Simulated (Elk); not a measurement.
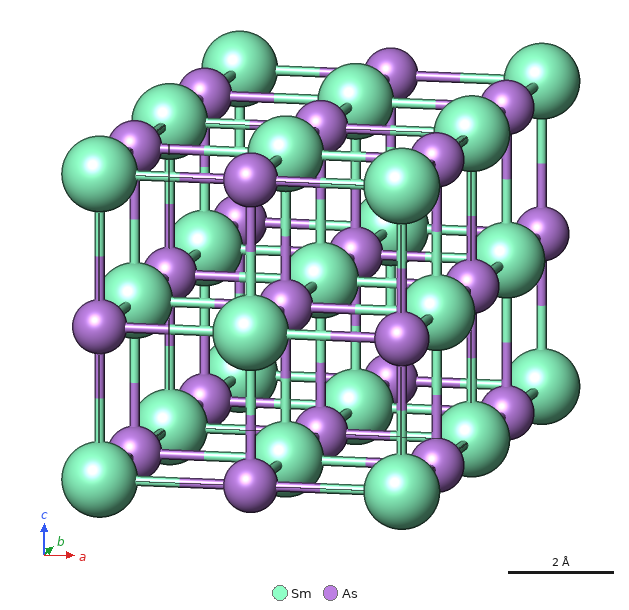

A ball-and-stick rendering, viewed slightly off an axis. A 1×2×1 array of cells is drawn; the conventional unit cell has the solid edges. Cell: a = 5.921 Å, b = 5.921 Å, c = 5.921 Å, α = 90.00°, β = 90.00°, γ = 90.00°.

What can be read from this drawing?

- It has the composition SmAs.
- Space group: Fm-3m (No. 225). Lattice: face-centred cubic.
- Among the common structure types it is rock salt (NaCl type).
- The cell comprises 4 formula units: 4 Sm, 4 As.
- Each Sm atom is coordinated by six As in an octahedral arrangement at about 3.0 Å. Each As atom has six Sm in an octahedral arrangement at about 3.0 Å around it.
- The bonds build a three-dimensional framework.

Provenance: a structure as deposited in the Crystallography Open Database. Earlier steps of the study may have refined or changed the cell and positions. A calculation with Elk used it as input.

Timing: the Elk run behind this (2 atoms in its input) needed 38 s on 2 threads of Intel Xeon Platinum 8488C (Sapphire Rapids). Launch command: `OMP_NUM_THREADS=2 elk`. The host was shared with other jobs.
